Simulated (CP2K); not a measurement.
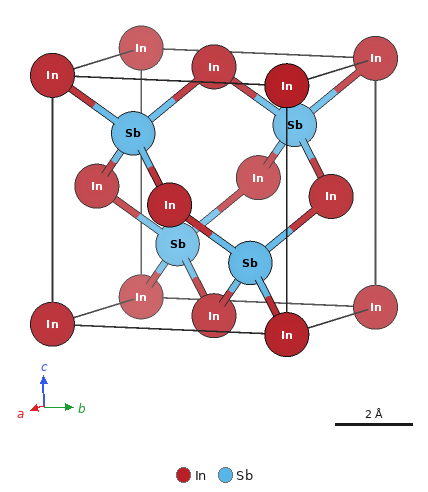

**Figure 1.** The starting structure (ball-and-stick view of the cell 4 times as large as that of the calculation, set on its symmetry axes, seen slightly off an axis).

## Geometry relaxation of InSb (part 1 of 3)

The run: geometry relaxation of InSb (2 atoms in the cell). Method and program: DFT, PBE, Gaussian and plane waves, basis SZV-MOLOPT-SR-GTH, GTH potentials (CP2K 2026.2).

The structure derives from an entry of the Crystallography Open Database. The geometry comes from this level: r2SCAN.

**The input**
```
&GLOBAL
 PROJECT run
 RUN_TYPE CELL_OPT
 PRINT_LEVEL LOW
&END GLOBAL
&MOTION
 &CELL_OPT
  OPTIMIZER BFGS
  KEEP_SPACE_GROUP T
  KEEP_SYMMETRY F
  EXTERNAL_PRESSURE [bar] 0.0
  PRESSURE_TOLERANCE [bar] 300
  MAX_FORCE 3e-4
  MAX_ITER 30
 &END CELL_OPT
 &PRINT
  &CELL
  &END CELL
  &FORCES
  &END FORCES
  &STRESS
  &END STRESS
 &END PRINT
&END MOTION
&FORCE_EVAL
 METHOD QS
 STRESS_TENSOR ANALYTICAL
 &DFT
  BASIS_SET_FILE_NAME BASIS_MOLOPT
  POTENTIAL_FILE_NAME GTH_POTENTIALS
  &QS
   EXTRAPOLATION USE_GUESS
  &END QS
  &MGRID
   CUTOFF 280
   REL_CUTOFF 50
  &END MGRID
  &XC
   &XC_FUNCTIONAL PBE
   &END XC_FUNCTIONAL
  &END XC
  &KPOINTS
   SCHEME MONKHORST-PACK 5 5 5
   SYMMETRY F
   FULL_GRID F
  &END KPOINTS
  &SCF
   ADDED_MOS 8
   EPS_SCF 1e-6
   MAX_SCF 80
   &DIAGONALIZATION
   &END DIAGONALIZATION
   &MIXING
    METHOD BROYDEN_MIXING
    ALPHA 0.3
   &END MIXING
   &SMEAR
    METHOD FERMI_DIRAC
    ELECTRONIC_TEMPERATURE [K] 232
   &END SMEAR
   &PRINT
    &ITERATION_INFO
    &END ITERATION_INFO
   &END PRINT
  &END SCF
 &END DFT
 &SUBSYS
  &CELL
   A 4.63795243 0.00000000 0.00000000
   B 2.31897621 4.01658462 0.00000000
   C 2.31897621 1.33886154 3.78687230
  &END CELL
  &COORD
   SCALED
   In -0.00000000 0.00000000 0.00000000
   Sb 0.25000000 0.25000000 0.25000000
  &END COORD
  &KIND In
   BASIS_SET SZV-MOLOPT-SR-GTH
   POTENTIAL GTH-PBE
  &END KIND
  &KIND Sb
   BASIS_SET SZV-MOLOPT-SR-GTH
   POTENTIAL GTH-PBE
  &END KIND
 &END SUBSYS
 &PRINT
  &STRESS_TENSOR
  &END STRESS_TENSOR
  &FORCES
  &END FORCES
 &END PRINT
&END FORCE_EVAL
```

Launch command:
```bash
cp2k.psmp -i run.inp
```

**Output**
```
vkguqt

 CP2K| version string:                                       CP2K version 2026.2
 CP2K|            -lib tblite libvori libbqb
 CP2K| Input file name                                                   run.inp

 GLOBAL| Force Environment number                                              1
 GLOBAL| Cholesky decomposition library                                ScaLAPACK
 GLOBAL| Direct generalized diagonalization requested                          F
 GLOBAL| Matrix multiplication library                                 ScaLAPACK

 GENERATE|  Preliminary Number of Bonds generated:                             0
 GENERATE|  Achieved consistency in connectivity generation.

 *******************************************************************************
 *******************************************************************************
 **                                                                           **
 **     #####                         ##              ##                      **
 **    ##   ##            ##          ##              ##                      **
 **   ##     ##                       ##            ######                    **
 **   ##     ##  ##   ##  ##   #####  ##  ##   ####   ##    #####    #####    **
 **   ##     ##  ##   ##  ##  ##      ## ##   ##      ##   ##   ##  ##   ##   **
 **   ##  ## ##  ##   ##  ##  ##      ####     ###    ##   ######   ######    **
 **    ##  ###   ##   ##  ##  ##      ## ##      ##   ##   ##       ##        **
 **     #######   #####   ##   #####  ##  ##  ####    ##    #####   ##        **
 **           ##                                                    ##        **
 **                                                                           **
 **                                                ... make the atoms dance   **
 **                                                                           **
 **                      J. Chem. Phys. 152, 194103 (2020)                    **
 **                                                                           **
 *******************************************************************************

 *** available. The full set of unoccupied MOs will be used. Use           ***
 *** 'ADDED_MOS -1' to always use all available MOs and to get rid of this ***
 *** warning.                                                              ***

 TOTAL NUMBERS AND MAXIMUM NUMBERS

  Total number of            - Atomic kinds:                                   2
                             - Atoms:                                          2
                             - Shell sets:                                     2
                             - Shells:                                         5
                             - Primitive Cartesian functions:                 11
                             - Cartesian basis functions:                     14
                             - Spherical basis functions:                     13

  Maximum angular momentum of- Orbital basis functions:                        2
                             - Local part of the GTH pseudopotential:          0
                             - Non-local part of the GTH pseudopotential:      4

 SCF PARAMETERS         Density guess:                                    ATOMIC
                        --------------------------------------------------------
                        max_scf:                                              80
                        max_scf_history:                                       0
                        max_diis:                                              4
                        --------------------------------------------------------
                        eps_scf:                                        1.00E-06
                        eps_scf_history:                                0.00E+00
                        eps_diis:                                       1.00E-01
                        eps_eigval:                                     1.00E-05
                        --------------------------------------------------------
                        level_shift [a.u.]:                             0.000000
                        added MOs                                         4    0
                        --------------------------------------------------------
                        Mixing method:                            BROYDEN_MIXING
                                                charge density mixing in g-space
                        --------------------------------------------------------
                        Smear method:                                FERMI_DIRAC
                        Electronic temperature [K]:                        232.0
                        Electronic temperature [a.u.]:                  7.35E-04
                        Accuracy threshold:                             1.00E-10
                        --------------------------------------------------------
                        No outer SCF

 CELL_OPT| Pressure tolerance [bar]:                                       300.0
 CELL_OPT| Keep volume of cell:                                               NO
 CELL_OPT| Keep angles between the cell vectors:                              NO
 CELL_OPT| Keep cell symmetry:                                                NO
 CELL_OPT| Constraint:                                                      NONE

 BFGS| Use rational function optimization for step estimation:                NO
 BFGS| Use model Hessian for initial guess:                                   NO
 BFGS| Restart Hessian:                                                       NO
 BFGS| Trust radius:                                                       0.472

 -------------------------------------------------------------------------------
 ----                   SPACE GROUP SYMMETRY INFORMATION                    ----
 -------------------------------------------------------------------------------
 SPGR| SPACE GROUP NUMBER:                                                   216
 SPGR| INTERNATIONAL SYMBOL:                                               F-43m
 SPGR| POINT GROUP SYMBOL:                                                  -43m
 SPGR| SCHOENFLIES SYMBOL:                                                  Td^2
 SPGR| NUMBER OF SYMMETRY OPERATIONS:                                         24
 SPGR| NUMBER OF UNIQUE ROTATIONS:                                            24
 SPGR| NUMBER OF REDUCED SYMMETRY OPERATIONS:                                 24
 SPGR| NUMBER OF PARTICLES AND SYMMETRIZED PARTICLES:                  2       2
 SPGR| NUMBER OF ATOMS AND SYMMETRIZED ATOMS:                          2       2
 SPGR| NUMBER OF SHELLS AND SYMMETRIZED SHELLS:                        0       0

 *******************************************************************************
 ***                     STARTING   CELL   OPTIMIZATION                      ***
 ***                                   BFGS                                  ***
 *******************************************************************************

 CELL| Volume [angstrom^3]:                                            70.544616
 CELL| Vector a [angstrom]:       4.638     0.000     0.000   |a| =     4.637952
 CELL| Vector b [angstrom]:       2.319     4.017     0.000   |b| =     4.637952
 CELL| Vector c [angstrom]:       2.319     1.339     3.787   |c| =     4.637952
 CELL| Angle (b,c), alpha [degree]:                                    60.000000
 CELL| Angle (a,c), beta  [degree]:                                    60.000000
 CELL| Angle (a,b), gamma [degree]:                                    60.000000
 CELL| Numerically orthorhombic:                                              NO
 CELL| Periodicity                                                           XYZ

 Extrapolation method: initial_guess

 Number of electrons:                                                         18
 Number of occupied orbitals:                                                  9
 Number of molecular orbitals:                                                13

 Number of orbital functions:                                                 13
 Number of independent orbital functions:                                     13

 SCF WAVEFUNCTION OPTIMIZATION

  ------------------------------------------------------------------------------
     1 NoMix/Diag. 0.30E+00    0.2     0.78434705       -61.7798455661 -6.18E+01
     2 Broy./Diag. 0.30E+00    0.3     0.01752321       -62.0579711304 -2.78E-01
     3 Broy./Diag. 0.30E+00    0.3     0.02429883       -61.9022601361  1.56E-01
     4 Broy./Diag. 0.30E+00    0.3     0.00864643       -61.8412267182  6.10E-02
     5 Broy./Diag. 0.30E+00    0.3     0.00105540       -61.8368049449  4.42E-03
     6 Broy./Diag. 0.30E+00    0.3     0.00035798       -61.8330208240  3.78E-03
     7 Broy./Diag. 0.30E+00    0.3     0.00000886       -61.8328186458  2.02E-04
     8 Broy./Diag. 0.30E+00    0.3     0.00000429       -61.8330331995 -2.15E-04
     9 Broy./Diag. 0.30E+00    0.3     0.00000009       -61.8330396965 -6.50E-06

  *** SCF run converged in     9 steps ***

  Electronic density on regular grids:        -17.9999999840        0.0000000160
  Core density on regular grids:               17.9999999969       -0.0000000031
  Total charge density on r-space grids:        0.0000000129
  Total charge density g-space grids:           0.0000000129

  Overlap energy of the core charge distribution:               0.00000000063561
  Self energy of the core charge distribution:               -101.90414991614097
  Core Hamiltonian energy:                                     30.81200454083523
  Hartree energy:                                              18.13263614244998
  Exchange-correlation energy:                                 -8.87350801402067
  Electronic entropic energy:                                  -0.00002245024549
  Fermi energy:                                                 0.15053489955702

  Total energy:                                               -61.83303969648637
  Total energy (extrapolated to T->0):                        -61.83302847136362

 ENERGY| Total FORCE_EVAL ( QS ) energy [hartree]            -61.833038728098870

 FORCES| Atomic forces [hartree/bohr]
 FORCES|   Atom     x               y               z               |f|
 FORCES|      1 -6.64029081E-08 -1.75288213E-07 -1.85489204E-06   1.86433897E-06
 FORCES|      2  1.00505500E-07  1.94910681E-07  1.86896642E-06   1.88178825E-06
 FORCES| Sum     3.41025914E-08  1.96224686E-08  1.40743825E-08
 FORCES| Total atomic force                                       4.17865560E-08

 STRESS| Analytical stress tensor [bar]
 STRESS|                        x                   y                   z
 STRESS|      x        2.51563580371E+04   3.04267598397E-01   2.15150140717E-01
 STRESS|      y        3.04267598397E-01   2.51487892079E+04   3.77403745024E-01
 STRESS|      z        2.15150140717E-01   3.77403745024E-01   2.51551256444E+04
 STRESS| 1/3 Trace                                             2.51534242965E+04
 STRESS| Determinant                                           1.59144391715E+13

 STRESS| Eigenvectors and eigenvalues of the analytical stress tensor [bar]
 STRESS|                        1                   2                   3
 STRESS| Eigenvalues   2.51487556584E+04   2.51551052406E+04   2.51564119904E+04
 STRESS|      x          -0.038290277800     -0.180825608561      0.982769532451
 STRESS|      y           0.997592957143      0.049981267987      0.048064172831
 STRESS|      z          -0.057811300673      0.982244354598      0.178476556936

 SPGR STRESS| Symmetrized stress tensor [GPa]
 SPGR STRESS|                        x                   y                   z
 SPGR STRESS|      x        2.51534243283E+00  -3.13119542241E-09  -2.21408956293E-09
 SPGR STRESS|      y       -3.13119540445E-09   2.51534242541E+00   3.32274206516E-17
 SPGR STRESS|      z       -2.21408954515E-09   1.66137103258E-17   2.51534243070E+00
 SPGR STRESS| 1/3 Trace                                             2.51534242965E+00
 SPGR STRESS| Determinant                                           1.59144395934E+01

 SPGR STRESS| Eigenvectors and eigenvalues of the symmetrized stress tensor [GPa]
 SPGR STRESS|                        1                   2                   3
 SPGR STRESS| Eigenvalues   2.51534242417E+00   2.51534242978E+00   2.51534243499E+00
 SPGR STRESS|      x           0.365283523917      0.371742750106      0.853449046457
 SPGR STRESS|      y           0.922627669369     -0.266500652313     -0.278811022078
 SPGR STRESS|      z           0.123798751490      0.889260777309     -0.440328444538

 OPT| **************************************************************************
 OPT| Step number                                                              0
 OPT| Optimization method                                                   BFGS
 OPT| Total energy [hartree]                                      -61.8330387281
 OPT| Internal pressure [bar]                                   25153.4242964591
 OPT| Used time [s]                                                        3.562
 OPT| **************************************************************************
 OPT| Estimated peak process memory [MiB]                                    210

 --------------------------
 OPTIMIZATION STEP:      1
 --------------------------

 CELL| Volume [angstrom^3]:                                            70.687993
 CELL| Vector a [angstrom]:       4.640     0.000     0.000   |a| =     4.640410
 CELL| Vector b [angstrom]:       2.319     4.019     0.000   |b| =     4.640410
 CELL| Vector c [angstrom]:       2.319     1.339     3.790   |c| =     4.640410
 CELL| Angle (b,c), alpha [degree]:                                    60.023355
 CELL| Angle (a,c), beta  [degree]:                                    60.017519
 CELL| Angle (a,b), gamma [degree]:                                    60.017518
 CELL| Numerically orthorhombic:                                              NO
 CELL| Periodicity                                                           XYZ

 Extrapolation method: initial_guess

 Number of electrons:                                                         18
 Number of occupied orbitals:                                                  9
 Number of molecular orbitals:                                                13

 Number of orbital functions:                                                 13
 Number of independent orbital functions:                                     13

 SCF WAVEFUNCTION OPTIMIZATION

  ------------------------------------------------------------------------------
     1 Broy./Diag. 0.30E+00    0.2     0.78297060       -61.7791112405 -6.18E+01
     2 Broy./Diag. 0.30E+00    0.3     0.01756190       -62.0583875601 -2.79E-01
     3 Broy./Diag. 0.30E+00    0.3     0.02432443       -61.9025681492  1.56E-01
     4 Broy./Diag. 0.30E+00    0.3     0.00867669       -61.8413302130  6.12E-02
     5 Broy./Diag. 0.30E+00    0.3     0.00105571       -61.8369042378  4.43E-03
     6 Broy./Diag. 0.30E+00    0.3     0.00035998       -61.8330997030  3.80E-03
     7 Broy./Diag. 0.30E+00    0.3     0.00000883       -61.8328976791  2.02E-04
     8 Broy./Diag. 0.30E+00    0.3     0.00000414       -61.8331139895 -2.16E-04
     9 Broy./Diag. 0.30E+00    0.3     0.00000009       -61.8331204771 -6.49E-06

  *** SCF run converged in     9 steps ***

  Electronic density on regular grids:        -17.9999999838        0.0000000162
  Core density on regular grids:               17.9999999969       -0.0000000031
  Total charge density on r-space grids:        0.0000000131
  Total charge density g-space grids:           0.0000000131
```

Cost: the PBE relaxation behind this (2 atoms in its input) took 21 s of wall time on 2 threads of Arm Neoverse V1. The host was shared with other jobs, which can slow a run.
